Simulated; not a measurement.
# BaCu2As2: structure and electronic properties, part 2 of 4

Aim: for BaCu2As2, relax cell and atoms, see whether it has a gap, which orbitals make up the states near it and how charge is shared and compare with the cell as listed.

DFT PBE, scalar-relativistic, plane waves, PAW. Earlier steps stand in the parts before.

### Step 3. Full relaxation

Input file input.yaml:

```yaml
crystal:
  lattice:
    - [-2.1165927426, 2.1165927426, 5.83341381]
    - [2.1165927426, -2.1165927426, 5.83341381]
    - [2.1165927426, 2.1165927426, -5.83341381]
  atoms:
    - { symbol: Ba, position: [0.0, 0.0, 0.0] }
    - { symbol: Cu, position: [0.25, 0.75, 0.5] }
    - { symbol: Cu, position: [0.75, 0.25, 0.5] }
    - { symbol: As, position: [0.6431398, 0.6431398, 0.0] }
    - { symbol: As, position: [0.3568602, 0.3568602, 0.0] }
basis:
  ecutwfc: 420
kpoints:
  mp_grid: { grid: [12, 12, 12] }
hamiltonian:
  xc: pbe
scf:
  occupations: { method: gaussian, width: 0.1 }
output:
  forces: true
  stress: true
  eigenvalues: true
  write_density: true
  write_potential: true
  elf: true
  volumetric_format: npy
relax:
  adjacent_minimum: "off"
  f_tol: 0.005
  max_steps: 80
  cell: { stress_tol: 0.05 }
```

Command:

```bash
$ dft run input.yaml --threads 2 --pin off --max-ram 5120MiB --backend cpu --events-out ev --progress --plain --runs-dir out
```

The program printed:

```text
Warning: RAYON_NUM_THREADS=2 ignored (pool sized by the plan → 2); use --threads N
Engine: dft, aarch64-unknown-linux-gnu
[... 5 set-up lines as earlier in the session ...]
  parameter kappa = 0.804
  parameter beta = 0.06672455060314922
  exchange = pbe_x(kappa = kappa, mu = beta*pi^2/3)
  correlation = pbe_c(beta = beta)
Crystal: 5 atoms, lattice volume = 104.534 Å³
Basis set: ecut = 420 eV, 2003 PW (Γ), exchange–correlation on 90×90×90 points (8 copies of the dense FFT grid, shifted against one another)
Bands: 47, of which v1, the nominal top of the filled ones, is band 39 counted from 1 (38 counted from 0)
Symmetry: 16 space group operations
Space group: I4/mmm (ITA 139), of the structure as read, at distance tolerance 4.7e-5 Å
k-points: 163 of 1728
Non-local potential: Ba, projectors of the file, l = 0: 3, l = 1: 2, l = 2: 2, l = 3: 2
Non-local potential: Cu, projectors of the file, l = 0: 3, l = 1: 2, l = 2: 3, l = 3: 1
Non-local potential: As, projectors of the file, l = 0: 2, l = 1: 2, l = 2: 3, l = 3: 1
PAW form: soft (Blöchl's): semilocal exchange-correlation on the pseudo side does not see the compensation charge
PAW one-centre angular grid: Ba, 194 points (default); XC on 64 Gauss nodes
PAW one-centre angular grid: Cu, 590 points (default); XC on 64 Gauss nodes
PAW one-centre angular grid: As, 590 points (default); XC on 64 Gauss nodes
Initial density: superposition of atomic densities (neutral atoms: chi_scale 0, normalization atom), corrected by the library's trained network
Initial wavefunctions: pseudopotential atomic-orbital guess
Functional: x = pbe(κ = 0.804, μ = 0.2195149727645171), c = pbe(β = 0.06672455060314922)
SCF iter   1: F=—  HF=-28914.785231 eV  |F-HF|=—  |Δ(HF+E_count)|=         —  Δρ=1.97e-3  dr2=3.89e-3  ethr=1.77e-3  ⟨swp⟩=7.9  Hψ=34764  notcnv=0  defer=96
preconditioner: auto → Kerker (q_TF=auto, 2.598 Å⁻¹)  [metal: Δε(μ)=0.011 eV  Ē_g=8.864 eV  σ=0.100 eV  W_gap=0.06  n_scr=32 (ndim 8)  ℏωp=23.0 eV  f_vac=0.003  D(μ)=2.47/eV (n_scr^D=10)]
SCF iter   2: F=—  HF=-28914.784322 eV  |F-HF|=—  |Δ(HF+E_count)|=   9.09e-4  Δρ=9.78e-4  dr2=1.20e-3  ethr=4.99e-6  ⟨swp⟩=3.0  Hψ=15485  notcnv=0  defer=105
SCF iter   3: F=—  HF=-28914.784214 eV  |F-HF|=—  |Δ(HF+E_count)|=   1.08e-4  Δρ=5.89e-4  dr2=3.76e-4  ethr=1.54e-6  ⟨swp⟩=2.0  Hψ=11817  notcnv=0  defer=105
SCF iter   4: F=—  HF=-28914.784143 eV  |F-HF|=—  |Δ(HF+E_count)|=   7.07e-5  Δρ=1.58e-4  dr2=2.64e-5  ethr=4.82e-7  ⟨swp⟩=2.0  Hψ=10699  notcnv=0  defer=105
SCF iter   5: F=—  HF=-28914.784092 eV  |F-HF|=—  |Δ(HF+E_count)|=   5.13e-5  Δρ=5.20e-5  dr2=5.08e-6  ethr=3.38e-8  ⟨swp⟩=2.0  Hψ=13473  notcnv=0  defer=105
SCF iter   6: F=—  HF=-28914.784090 eV  |F-HF|=—  |Δ(HF+E_count)|=   1.80e-6  Δρ=2.06e-5  dr2=1.01e-6  ethr=6.51e-9  ⟨swp⟩=2.0  Hψ=12815  notcnv=0  defer=105
SCF iter   7: F=—  HF=-28914.784090 eV  |F-HF|=—  |Δ(HF+E_count)|=   1.13e-7  Δρ=1.77e-5  dr2=5.98e-7  ethr=1.29e-9  ⟨swp⟩=2.5  Hψ=12962  notcnv=0  defer=105
SCF iter   8: F=-28914.784090 eV  HF=-28914.784090 eV  |F-HF|=4.67e-8  |Δ(HF+E_count)|=   1.03e-8  Δρ=4.45e-6  dr2=5.55e-8  ethr=1.28e-10  ⟨swp⟩=13.9  Hψ=62123  notcnv=0
SCF 1 converged in 8 iterations: F = -28914.784090 eV  dr2 = 5.55e-8
relax step   1: F+E_penalty+E_count = -28914.78409010 eV  Δ(F+E_penalty+E_count) = +0.000e0 eV  max|allowed force component| = 2.864e-1 eV/Å  Δτ_max = 0.0000 Å  P = +1.002 GPa  Ω = 104.534 Å³  (8 SCF iters, dr2 threshold 1.00e-7 eV, accepted)
Crystal: 5 atoms, lattice volume = 104.666 Å³
Initial density: handed on by an earlier stage of this run
Initial wavefunctions: those handed on with the density
iter 1 solved again at ethr=5.81e-6 eV; its pass at ethr=3.10e-3 eV (dr2=4.53e-3 eV) is discarded
SCF iter   1: F=—  HF=-28914.795503 eV  |F-HF|=—  |Δ(HF+E_count)|=         —  Δρ=2.31e-3  dr2=4.50e-3  ethr=5.81e-6  ⟨swp⟩=2.0  Hψ=29940  notcnv=0
preconditioner: auto → Kerker (q_TF=auto, 2.598 Å⁻¹)  [metal: Δε(μ)=0.015 eV  Ē_g=8.854 eV  σ=0.100 eV  W_gap=0.08  n_scr=32 (ndim 8)  ℏωp=23.0 eV  f_vac=0.002  D(μ)=2.65/eV (n_scr^D=14)]
SCF iter   2: F=—  HF=-28914.794897 eV  |F-HF|=—  |Δ(HF+E_count)|=   6.06e-4  Δρ=7.92e-4  dr2=6.84e-4  ethr=5.77e-6  ⟨swp⟩=2.1  Hψ=9860  notcnv=0
SCF iter   3: F=—  HF=-28914.794723 eV  |F-HF|=—  |Δ(HF+E_count)|=   1.74e-4  Δρ=4.72e-4  dr2=2.28e-4  ethr=8.77e-7  ⟨swp⟩=2.0  Hψ=13347  notcnv=0
SCF iter   4: F=—  HF=-28914.794636 eV  |F-HF|=—  |Δ(HF+E_count)|=   8.74e-5  Δρ=9.53e-5  dr2=1.10e-5  ethr=2.92e-7  ⟨swp⟩=2.0  Hψ=10796  notcnv=0
SCF iter   5: F=—  HF=-28914.794636 eV  |F-HF|=—  |Δ(HF+E_count)|=   7.01e-7  Δρ=2.22e-5  dr2=1.23e-6  ethr=1.41e-8  ⟨swp⟩=2.0  Hψ=13811  notcnv=0
SCF iter   6: F=—  HF=-28914.794635 eV  |F-HF|=—  |Δ(HF+E_count)|=   9.52e-7  Δρ=1.36e-5  dr2=5.56e-7  ethr=6.41e-10  ⟨swp⟩=12.0  Hψ=70508  notcnv=0
SCF iter   7: F=-28914.794635 eV  HF=-28914.794635 eV  |F-HF|=5.92e-8  |Δ(HF+E_count)|=   3.49e-8  Δρ=6.73e-6  dr2=1.03e-7  ethr=6.41e-10  ⟨swp⟩=9.7  Hψ=55749  notcnv=0
SCF 2 converged in 7 iterations: F = -28914.794635 eV  dr2 = 1.03e-7
relax step   2: F+E_penalty+E_count = -28914.79463525 eV  Δ(F+E_penalty+E_count) = -1.055e-2 eV  max|allowed force component| = 9.113e-2 eV/Å  Δτ_max = 0.0265 Å  P = +0.528 GPa  Ω = 104.666 Å³  energy of the carried Pulay correction = -3.167e-5 eV  (7 SCF iters, dr2 threshold 5.00e-7 eV, accepted)
Crystal: 5 atoms, lattice volume = 105.372 Å³
Basis set: ecut = 420 eV, 2011 PW (Γ), exchange–correlation on 90×90×90 points (8 copies of the dense FFT grid, shifted against one another)
iter 1 solved again at ethr=8.46e-6 eV; its pass at ethr=3.10e-3 eV (dr2=6.60e-3 eV) is discarded
SCF iter   1: F=—  HF=-28914.797489 eV  |F-HF|=—  |Δ(HF+E_count)|=         —  Δρ=2.63e-3  dr2=7.02e-3  ethr=8.46e-6  ⟨swp⟩=2.1  Hψ=30730  notcnv=0
preconditioner: auto → Kerker (q_TF=auto, 2.595 Å⁻¹)  [metal: Δε(μ)=0.012 eV  Ē_g=8.826 eV  σ=0.100 eV  W_gap=0.07  n_scr=32 (ndim 8)  ℏωp=22.9 eV  f_vac=0.003  D(μ)=2.70/eV (n_scr^D=16)]
SCF iter   2: F=—  HF=-28914.796670 eV  |F-HF|=—  |Δ(HF+E_count)|=   8.18e-4  Δρ=5.05e-4  dr2=7.77e-4  ethr=8.46e-6  ⟨swp⟩=2.0  Hψ=9211  notcnv=0
SCF iter   3: F=—  HF=-28914.796499 eV  |F-HF|=—  |Δ(HF+E_count)|=   1.71e-4  Δρ=4.18e-4  dr2=4.29e-4  ethr=9.96e-7  ⟨swp⟩=2.3  Hψ=12171  notcnv=0
SCF iter   4: F=—  HF=-28914.796391 eV  |F-HF|=—  |Δ(HF+E_count)|=   1.08e-4  Δρ=1.03e-4  dr2=3.21e-5  ethr=5.50e-7  ⟨swp⟩=2.0  Hψ=10344  notcnv=0
SCF iter   5: F=—  HF=-28914.796390 eV  |F-HF|=—  |Δ(HF+E_count)|=   8.65e-7  Δρ=2.49e-5  dr2=2.83e-6  ethr=4.11e-8  ⟨swp⟩=2.1  Hψ=12340  notcnv=0
SCF iter   6: F=—  HF=-28914.796390 eV  |F-HF|=—  |Δ(HF+E_count)|=   4.74e-8  Δρ=1.25e-5  dr2=3.83e-7  ethr=6.41e-10  ⟨swp⟩=13.2  Hψ=74417  notcnv=0
SCF iter   7: F=-28914.796390 eV  HF=-28914.796390 eV  |F-HF|=3.11e-8  |Δ(HF+E_count)|=   2.19e-7  Δρ=7.46e-6  dr2=6.88e-8  ethr=4.91e-10  ⟨swp⟩=9.1  Hψ=55671  notcnv=0
SCF 3 converged in 7 iterations: F = -28914.796390 eV  dr2 = 6.88e-8
  Residual-converged pass: ⟨swp⟩=1.0  Hψ=8314  notcnv=0  max |occ|·‖R‖ = 7.1e-9 eV (tolerance 1.0e-8 eV)  dr2=6.88e-8  dr2_onsite=1.24e-8  max |Δocc| = 5.7e-11
relax step   3: F+E_penalty+E_count = -28914.79638978 eV  Δ(F+E_penalty+E_count) = -1.755e-3 eV  max|allowed force component| = 7.433e-3 eV/Å  Δτ_max = 0.0084 Å  P = -0.055 GPa  Ω = 105.372 Å³  energy of the carried Pulay correction = -2.006e-4 eV  (7 SCF iters, dr2 threshold 5.00e-7 eV, accepted)
Crystal: 5 atoms, lattice volume = 105.230 Å³
iter 1 solved again at ethr=9.64e-8 eV; its pass at ethr=3.10e-3 eV (dr2=7.52e-5 eV) is discarded
SCF iter   1: F=—  HF=-28914.796605 eV  |F-HF|=—  |Δ(HF+E_count)|=         —  Δρ=2.38e-4  dr2=7.72e-5  ethr=9.64e-8  ⟨swp⟩=3.0  Hψ=34670  notcnv=0
preconditioner: auto → Kerker (q_TF=auto, 2.595 Å⁻¹)  [metal: Δε(μ)=0.013 eV  Ē_g=8.805 eV  σ=0.100 eV  W_gap=0.07  n_scr=32 (ndim 8)  ℏωp=22.9 eV  f_vac=0.002  D(μ)=2.71/eV (n_scr^D=16)]
SCF iter   2: F=—  HF=-28914.796605 eV  |F-HF|=—  |Δ(HF+E_count)|=   5.47e-7  Δρ=1.24e-4  dr2=2.77e-5  ethr=9.64e-8  ⟨swp⟩=1.5  Hψ=8424  notcnv=0
SCF iter   3: F=—  HF=-28914.796543 eV  |F-HF|=—  |Δ(HF+E_count)|=   6.21e-5  Δρ=9.16e-5  dr2=1.16e-5  ethr=3.55e-8  ⟨swp⟩=2.0  Hψ=13336  notcnv=0
SCF iter   4: F=—  HF=-28914.796541 eV  |F-HF|=—  |Δ(HF+E_count)|=   2.70e-6  Δρ=2.38e-5  dr2=1.11e-6  ethr=1.49e-8  ⟨swp⟩=2.0  Hψ=10923  notcnv=0
SCF iter   5: F=—  HF=-28914.796540 eV  |F-HF|=—  |Δ(HF+E_count)|=   2.48e-7  Δρ=5.42e-6  dr2=3.64e-8  ethr=1.43e-9  ⟨swp⟩=2.0  Hψ=13215  notcnv=0
SCF iter   6: F=-28914.796540 eV  HF=-28914.796540 eV  |F-HF|=8.04e-9  |Δ(HF+E_count)|=   6.05e-9  Δρ=2.80e-6  dr2=1.26e-8  ethr=4.66e-11  ⟨swp⟩=10.3  Hψ=55030  notcnv=0
SCF 4 converged in 6 iterations: F = -28914.796540 eV  dr2 = 1.26e-8
relax step   4: F+E_penalty+E_count = -28914.79654040 eV  Δ(F+E_penalty+E_count) = -1.506e-4 eV  max|allowed force component| = 1.369e-3 eV/Å  Δτ_max = 0.0027 Å  P = -0.006 GPa  Ω = 105.230 Å³  energy of the carried Pulay correction = -1.667e-4 eV  (6 SCF iters, dr2 threshold 3.72e-8 eV, accepted)
Crystal: 5 atoms, lattice volume = 105.128 Å³
iter 1 solved again at ethr=1.13e-7 eV; its pass at ethr=3.10e-3 eV (dr2=8.80e-5 eV) is discarded
SCF iter   1: F=—  HF=-28914.796720 eV  |F-HF|=—  |Δ(HF+E_count)|=         —  Δρ=2.43e-4  dr2=7.72e-5  ethr=1.13e-7  ⟨swp⟩=3.1  Hψ=34917  notcnv=0
preconditioner: auto → Kerker (q_TF=auto, 2.596 Å⁻¹)  [metal: Δε(μ)=0.014 eV  Ē_g=8.806 eV  σ=0.100 eV  W_gap=0.08  n_scr=32 (ndim 8)  ℏωp=22.9 eV  f_vac=0.002  D(μ)=2.71/eV (n_scr^D=16)]
SCF iter   2: F=—  HF=-28914.796721 eV  |F-HF|=—  |Δ(HF+E_count)|=   6.55e-7  Δρ=1.46e-4  dr2=3.33e-5  ethr=9.90e-8  ⟨swp⟩=1.6  Hψ=8000  notcnv=0
SCF iter   3: F=—  HF=-28914.796706 eV  |F-HF|=—  |Δ(HF+E_count)|=   1.47e-5  Δρ=3.83e-5  dr2=2.63e-6  ethr=4.28e-8  ⟨swp⟩=2.0  Hψ=13696  notcnv=0
SCF iter   4: F=—  HF=-28914.796657 eV  |F-HF|=—  |Δ(HF+E_count)|=   4.93e-5  Δρ=2.23e-5  dr2=8.69e-7  ethr=3.37e-9  ⟨swp⟩=2.0  Hψ=13294  notcnv=0
SCF iter   5: F=—  HF=-28914.796656 eV  |F-HF|=—  |Δ(HF+E_count)|=   1.53e-7  Δρ=8.42e-6  dr2=7.04e-8  ethr=1.11e-9  ⟨swp⟩=2.0  Hψ=12485  notcnv=0
SCF iter   6: F=—  HF=-28914.796656 eV  |F-HF|=—  |Δ(HF+E_count)|=   1.55e-8  Δρ=5.82e-6  dr2=2.93e-8  ethr=1.64e-11  ⟨swp⟩=10.8  Hψ=55953  notcnv=0
SCF iter   7: F=-28914.796656 eV  HF=-28914.796656 eV  |F-HF|=4.00e-11  |Δ(HF+E_count)|=   4.37e-9  Δρ=1.16e-6  dr2=1.78e-9  ethr=1.64e-11  ⟨swp⟩=8.2  Hψ=47982  notcnv=0
SCF 5 converged in 7 iterations: F = -28914.796656 eV  dr2 = 1.78e-9
relax step   5: F+E_penalty+E_count = -28914.79665642 eV  Δ(F+E_penalty+E_count) = -1.160e-4 eV  max|allowed force component| = 4.208e-3 eV/Å  Δτ_max = 0.0020 Å  P = +0.017 GPa  Ω = 105.128 Å³  energy of the carried Pulay correction = -1.425e-4 eV  (7 SCF iters, dr2 threshold 1.28e-8 eV, accepted)
Initial wavefunctions: pseudopotential atomic-orbital guess (no wavefunctions were taken with the density)
iter 1 solved again at ethr=7.32e-8 eV; its pass at ethr=3.10e-3 eV (dr2=5.71e-5 eV) is discarded
SCF iter   1: F=—  HF=-28914.796616 eV  |F-HF|=—  |Δ(HF+E_count)|=         —  Δρ=1.56e-4  dr2=5.47e-7  ethr=7.32e-8  ⟨swp⟩=4.0  Hψ=57466  notcnv=0
preconditioner: auto → Kerker (q_TF=auto, 2.596 Å⁻¹)  [metal: Δε(μ)=0.014 eV  Ē_g=8.807 eV  σ=0.100 eV  W_gap=0.08  n_scr=32 (ndim 8)  ℏωp=22.9 eV  f_vac=0.002  D(μ)=2.71/eV (n_scr^D=14)]
SCF iter   2: F=—  HF=-28914.796745 eV  |F-HF|=—  |Δ(HF+E_count)|=   1.29e-4  Δρ=7.92e-5  dr2=1.60e-7  ethr=7.01e-10  ⟨swp⟩=2.4  Hψ=13654  notcnv=0
SCF iter   3: F=—  HF=-28914.796804 eV  |F-HF|=—  |Δ(HF+E_count)|=   5.90e-5  Δρ=5.27e-6  dr2=8.33e-9  ethr=2.05e-10  ⟨swp⟩=2.0  Hψ=12318  notcnv=0
SCF iter   4: F=—  HF=-28914.796804 eV  |F-HF|=—  |Δ(HF+E_count)|=   9.89e-8  Δρ=7.00e-7  dr2=5.59e-10  ethr=1.07e-11  ⟨swp⟩=2.0  Hψ=14009  notcnv=0
SCF iter   5: F=—  HF=-28914.796804 eV  |F-HF|=—  |Δ(HF+E_count)|=  4.51e-10  Δρ=3.30e-7  dr2=1.08e-10  ethr=1.00e-12  ⟨swp⟩=2.0  Hψ=13550  notcnv=0
SCF iter   6: F=-28914.796804 eV  HF=-28914.796804 eV  |F-HF|=0.00e0  |Δ(HF+E_count)|=  7.28e-12  Δρ=1.17e-7  dr2=2.42e-11  ethr=1.00e-12  ⟨swp⟩=7.7  Hψ=41266  notcnv=0
SCF 6 converged in 6 iterations: F = -28914.796804 eV  dr2 = 2.42e-11
relax step   6: F+E_penalty+E_count = -28914.79680424 eV  Δ(F+E_penalty+E_count) = -1.478e-4 eV  max|allowed force component| = 4.249e-3 eV/Å  Δτ_max = 0.0000 Å  P = +0.016 GPa  Ω = 105.128 Å³  stress off target by 3.42e-2 GPa  SCF on the basis re-selected at this cell (its energy is not comparable with the rows above)  (6 SCF iters)
basis re-selected at this cell: Δ(F+E_penalty+E_count) = -1.478e-4 eV, ΔP = -0.001 GPa vs the last step (what re-selecting the basis moved, of the pressure what is left beyond the Pulay correction that the steps carried, after the strain that the cell walked since its last selection, with what the two solves' SCF thresholds leave and, on support functions, any second-order correction that the steps lacked; it is no measure of the basis error at this ecutwfc). This SCF's stress stands 3.42e-2 GPa from its target on what of the cell is left free (relax.cell.stress_tol is 5.00e-2 GPa) and its largest allowed force component is 4.25e-3 eV/Å (relax.f_tol is 5.00e-3 eV/Å): within both
SCF converged after 6 iterations
Free energy (F): -28914.796804 eV
Harris-Foulkes:  -28914.796804 eV  (|F-HF|=0.00e0)
Internal energy: -28914.783271 eV  (E = F + TS)
E sigma→0 (E₀):  -28914.790038 eV
Entropy (-TS):   -0.013533 eV (-2.707 meV/atom)
Fermi energy:    11.593060 eV
--- Per-component energies (eV) ---
  E_band       = -1355.464958
  E_kinetic    = 974.661913
  E_local      = -15816.898901  (includes V_loc(G=0)·N_el)
  E_nonlocal   = -499.181608
  E_hartree    = 7497.793961
  E_xc         = -505.779008
  E_vxc        = -525.598802  (∫ρ·V_xc dr)
  E_paw        = -12226.708876  (= ΣΔE_a)
  E_vpaw       = -484.036195  (= ΣTr[D̂ρ^β])
  E_aug_tail   = 0.000618  (compensation charges beyond the density's cutoff)
  E_ewald      = -8338.671369
  E_smearing   = -0.013533  (= −TS)
  E_closure    = -0.000000  (closes the sum)
  Σ components = -28914.796804   (vs F -28914.796804, Δ=0.00e0)
--- Forces (eV/Å), atoms counted from 1 ---
  atom   1  Ba    -0.00000000     0.00000000     0.00000000
  atom   2  Cu     0.00000000     0.00000000     0.00000000
  atom   3  Cu    -0.00000000    -0.00000000     0.00000000
  atom   4  As     0.00000000    -0.00000000     0.00424896
  atom   5  As     0.00000000     0.00000000    -0.00424896
  max |Σ_I F_I| component: 4.34e-19 eV/Å
--- Stress (GPa, compression-positive) ---
        0.034246       0.000000       0.000000
        0.000000       0.034246      -0.000000
       -0.000000      -0.000000      -0.020627
  P = ⅓ Tr σ = 0.0160 GPa (0.160 kbar)
--- Band table (eV; the first three rows and the last of 163) ---
  k-point 0: bands = ["-101.1168", "-101.1161", "-58.4962", "-58.4962", "-58.4962", "-58.4951", "-58.4892", "-58.4892", "-23.7423", "-23.7358", "-23.7335", "-23.7335", "-23.7326", "-23.7326", "-23.6918", "-23.6913", "-23.6863", "-23.6852", "-15.9450", "-1.4419", "-1.0796", "-1.0796", "-0.3529", "1.6340", "6.4065", "7.7889", "7.7889", "8.0638", "8.1444", "8.3095", "8.3095", "8.8315", "9.0115", "9.0605", "9.3674", "9.6157", "9.6157", "12.1434", "12.1587", "12.1587", "13.4468", "13.6051", "14.0803", "15.6947", "16.1814", "16.4432", "17.2113"]
  k-point 1: bands = ["-101.1167", "-101.1161", "-58.4962", "-58.4962", "-58.4957", "-58.4951", "-58.4898", "-58.4892", "-23.7423", "-23.7357", "-23.7336", "-23.7335", "-23.7326", "-23.7325", "-23.6917", "-23.6913", "-23.6862", "-23.6853", "-15.9407", "-1.4158", "-1.2255", "-1.1083", "-0.1487", "1.5847", "6.5043", "7.6803", "7.8169", "8.0497", "8.1475", "8.1836", "8.3966", "8.8186", "8.9811", "9.0569", "9.1593", "9.6003", "9.6651", "11.5587", "11.6374", "12.9365", "13.4764", "13.9455", "14.5538", "15.6414", "16.3921", "16.4392", "17.1172"]
  k-point 2: bands = ["-101.1167", "-101.1162", "-58.4963", "-58.4961", "-58.4952", "-58.4943", "-58.4912", "-58.4891", "-23.7423", "-23.7356", "-23.7339", "-23.7335", "-23.7327", "-23.7323", "-23.6915", "-23.6912", "-23.6862", "-23.6854", "-15.9293", "-1.4360", "-1.3481", "-1.1856", "0.2209", "1.4701", "6.6489", "7.5141", "7.6585", "7.8978", "8.0697", "8.2671", "8.5434", "8.7906", "8.9048", "8.9463", "9.0201", "9.5226", "9.6747", "10.9990", "11.1168", "13.2799", "13.9142", "14.7417", "15.1452", "15.1720", "16.4222", "16.7533", "16.8931"]
  k-point 162: bands = ["-101.1168", "-101.1161", "-58.4963", "-58.4962", "-58.4962", "-58.4951", "-58.4893", "-58.4893", "-23.7427", "-23.7354", "-23.7345", "-23.7345", "-23.7315", "-23.7315", "-23.6920", "-23.6912", "-23.6861", "-23.6854", "-15.9441", "-1.7475", "-1.0814", "-1.0814", "0.7045", "0.7312", "7.1313", "7.7025", "7.7025", "7.8244", "8.1469", "8.3089", "8.3089", "8.7387", "9.0119", "9.3673", "9.8426", "9.8426", "10.3138", "10.7960", "11.9168", "12.3521", "12.3521", "13.2183", "15.5828", "15.8351", "16.1757", "16.4714", "16.6003"]
--- Relaxed structure (5 steps of the walk, 5 accepted, 1 SCFs on fresh bases) ---
  F+E_penalty+E_count = -28914.79680424 eV   max|allowed force component| = 4.249e-3 eV/Å   (the final SCF, on the basis selected at the relaxed cell)
  cell:  # Å, volume = 105.1284 Å³
    - [-2.1247364908018325, 2.1247364908018325, 5.82170165574463]
    - [2.1247364908018325, -2.1247364908018325, 5.82170165574463]
    - [2.1247364908018325, 2.1247364908018325, -5.82170165574463]
  atoms:
    - { symbol: Ba, position: [-8.92131194088976e-20, -8.921311940889758e-20, 2.205489545547244e-35] }
    - { symbol: Cu, position: [0.25, 0.75, 0.5] }
    - { symbol: Cu, position: [0.75, 0.25, 0.5] }
    - { symbol: As, position: [0.6397482038980309, 0.6397482038980309, 1.1047434999462091e-34] }
    - { symbol: As, position: [0.36025179610196917, 0.36025179610196917, 6.487171540649956e-35] }
```

Run time: 3.1 min. Hardware: 2 threads of Arm Neoverse V2, shared host; peak memory 0.91 GiB.

Step by step:

```
step  energy from step 1 (eV/cell)  largest force component (eV/Å)  pressure (GPa)  volume (Å³)
   1                        0.0000                          0.2864            1.00       104.53
   2                       -0.0105                          0.0911            0.53       104.67
   3                       -0.0123                          0.0074           -0.05       105.37
   4                       -0.0124                          0.0014           -0.01       105.23
   5                       -0.0126                          0.0042            0.02       105.13
   6                       -0.0127                          0.0042            0.02       105.13
```

Step 1 is the start. Step 6 repeats the geometry before it on a plane-wave basis chosen anew for that cell, so its energy need not be comparable with the rows above.

Lengths and angles in the start's conventional setting:

|  | before | after | change |
| --- | --- | --- | --- |
| a (Å) | 4.233 | 4.249 | +0.4 % |
| b (Å) | 4.233 | 4.249 | +0.4 % |
| c (Å) | 11.667 | 11.643 | -0.2 % |
| volume (Å³/atom) | 20.91 | 21.03 | +0.6 % |
| shortest distance (Å) | 2.456 | 2.482 | +1.1 % |
| space group (0.01 Å) | I4/mmm | I4/mmm | same |

Forces and stress were held to the start's 16 operations: a distortion of lower symmetry was not tested.

Axes a, b and c in the maps are those of this run's conventional cell (a, b, c = 4.249, 4.249, 11.643 Å).

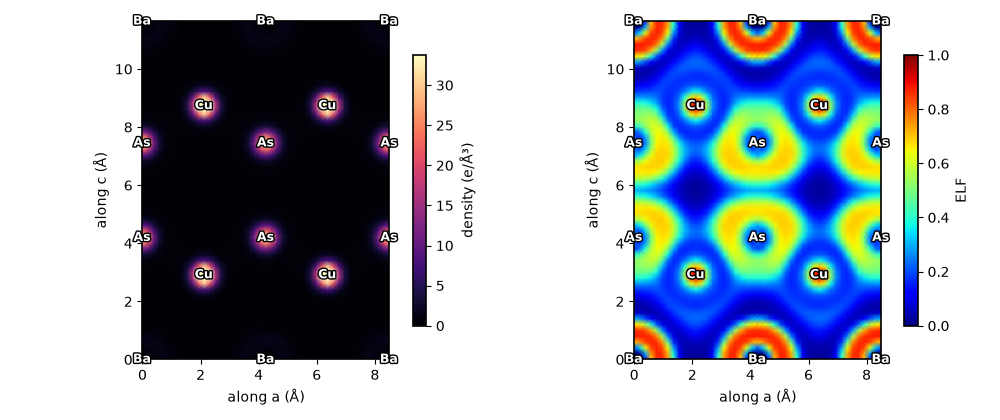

Density (left) and ELF (right) in a lattice plane of the grid's cell (edges 4.25 and 11.64 Å, at 0.000 of the third edge), which holds Ba and Cu and As. Only atoms in the plane are labelled; the density scale stops at 33.75 e/Å³. Both are smooth fields of the valence electrons: close to the nuclei they are not physical.

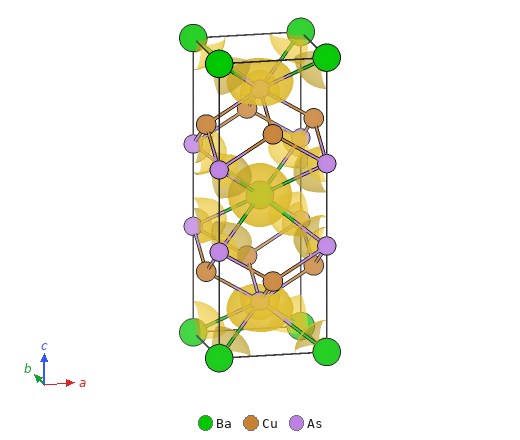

Surface of ELF = 0.63, drawn in one cell.

The highest ELF values outside the cores: 0.69 beside As, off the lines to its neighbours, 1.1 Å from As.

(Continued in part 3 of 4.)
